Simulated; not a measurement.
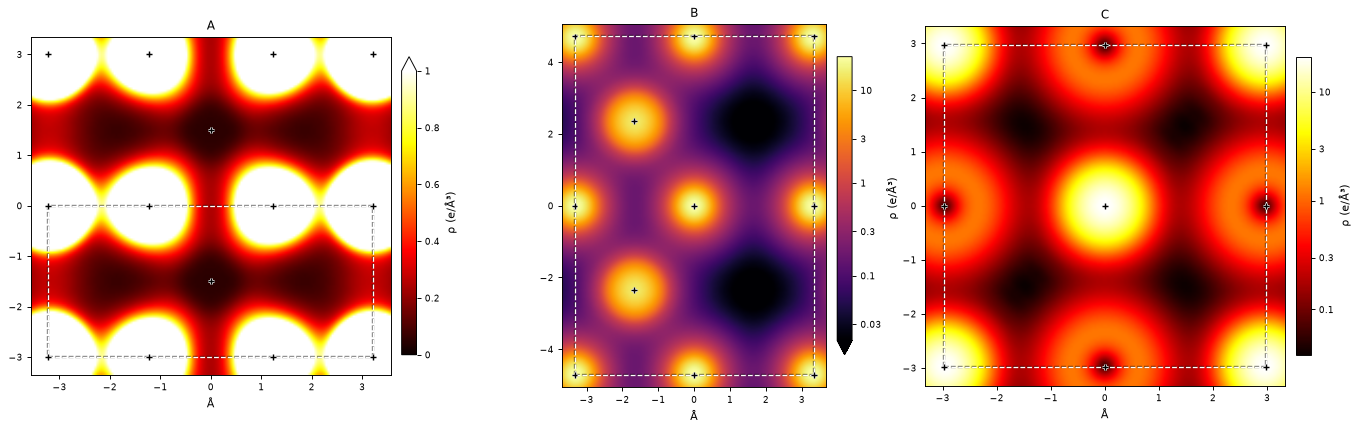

The valence electron density of 3 systems, each on a plane through atoms (crosses mark nuclei in the plane).

The calculation used an electronic-structure code, DFT PBE, scalar-relativistic, plane waves, PAW.

System 1: AgBr, the (010) plane of the conventional cell. Space group Fm-3m; changed on purpose from its base cell (volume × 1.06).

```xyz
8
Lattice="5.9579 0.0000 0.0000 0.0000 5.9579 0.0000 0.0000 0.0000 5.9579" Properties=species:S:1:pos:R:3 pbc="T T T"
Ag    0.0000    0.0000    0.0000
Ag    2.9790    2.9790    0.0000
Ag    2.9790    0.0000    2.9790
Ag    0.0000    2.9790    2.9790
Br    2.9790    0.0000    0.0000
Br    0.0000    2.9790    0.0000
Br    0.0000    0.0000    2.9790
Br    2.9790    2.9790    2.9790
```

System 2: Sb$_{2}$Au, the (101) plane of the conventional cell. Space group Fm-3m; changed on purpose from its base cell (volume × 0.91); computed pressure about 9 GPa in this cell; computed without spin polarisation.

System 3: TaAlO$_{4}$, the (010) plane of the conventional cell. Space group Cmmm; a cell that goes back to a database of computed crystals (as listed there, or changed since), not necessarily the ambient phase.

> Match each panel to its system.

Panel A is system 3, TaAlO$_{4}$: the plane holds Ta, Al and O. Al–O (1.94 Å): ρ at the midpoint is about 0.54 e/Å³. Panel B is system 2, Sb$_{2}$Au: the plane holds Sb and Au. Sb–Au (2.89 Å): the density is about 0.32 e/Å³ at the midpoint. Panel C is system 1, AgBr: the plane holds Ag and Br. Ag–Br (2.98 Å): ρ is about 0.19 e/Å³ halfway.

Timing: 3 timed runs behind this (PBE single point; inputs of 2 to 6 atoms) took 1.6 to 86 s of wall time each, on one thread of Arm Neoverse V1 or Arm Neoverse V2. Launch command: `dft run input.yaml --threads 1 --pin off --max-ram 2560MiB --backend cpu --events-out ev --progress --plain --runs-dir out`. The hosts were shared with other jobs. The program was a development build.
